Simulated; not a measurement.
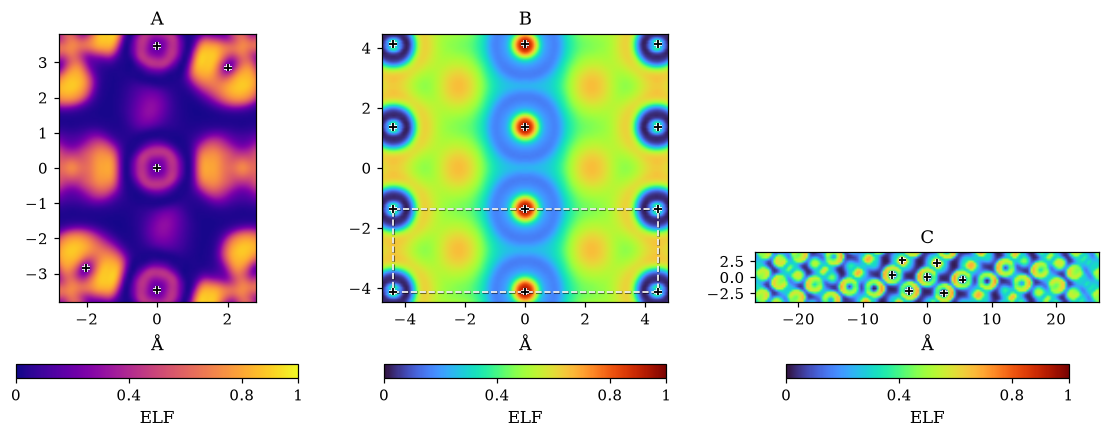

The ELF of 3 systems, each on a plane through atoms (crosses mark nuclei in the plane).

All numbers below come from an electronic-structure code, DFT PBE, scalar-relativistic, plane waves, PAW.

System 1: Te₃Pt₂, the (111) plane of the conventional cell. Space group R-3m; a structure taken from a database or generated by program, which may or may not match a known phase.

System 2: MgO₂, the (101) plane of the conventional cell. Space group Pa-3; a structure taken from a database or generated by program, which may or may not match a known phase.

```
Mg O
1.0
     4.89515    0.00000    0.00000
     0.00000    4.89515    0.00000
     0.00000    0.00000    4.89515
Mg O
4 8
Cartesian
  0.0000 2.4476 2.4476
  2.4476 2.4476 0.0000
  2.4476 0.0000 2.4476
  0.0000 0.0000 0.0000
  2.0144 0.4332 4.4619
  0.4332 4.4619 2.0144
  4.4619 2.0144 0.4332
  2.8808 2.8808 2.8808
  2.0144 2.0144 2.0144
  0.4332 2.8808 4.4619
  4.4619 0.4332 2.8808
  2.8808 4.4619 0.4332
```

System 3: Al₃Cu, the (100) plane of the conventional cell. Space group R-3m; a structure taken from a database or generated by program, which may or may not match a known phase; computed without spin polarisation.

Q: Which map belongs to which system?

A: Panel A is system 2, MgO₂: the plane holds Mg and O. Mg–O (2.11 Å): the ELF peaks at about 0.90 in the valence shell of O, 0.8 Å from its nucleus, and is about 0.40 at the midpoint; a largely ionic contact. Panel B is system 3, Al₃Cu: the plane holds Al and Cu. Cu–Cu (2.75 Å): the ELF is about 0.25 at the midpoint (no shared electron pair shows on this line). Panel C is system 1, Te₃Pt₂: the plane holds Te and Pt. Te–Pt (2.71 Å): the ELF is about 0.55 at the midpoint.

Wall times: PBE cell relaxation (2 runs, 4 to 12 atoms), 67 s to 6.9 min each on one thread; PBE single point (10 atoms), 8.5 min on 4 threads. They ran on Intel Xeon at 2.5 GHz (Skylake/Cascade Lake). Launch command of the longest: `dft run input.yaml --threads 4 --pin off --max-ram 8192MiB --backend cpu --events-out ev --progress --plain --runs-dir out`. This isn't a like-for-like benchmark. The hosts were shared, and the program was a development build.
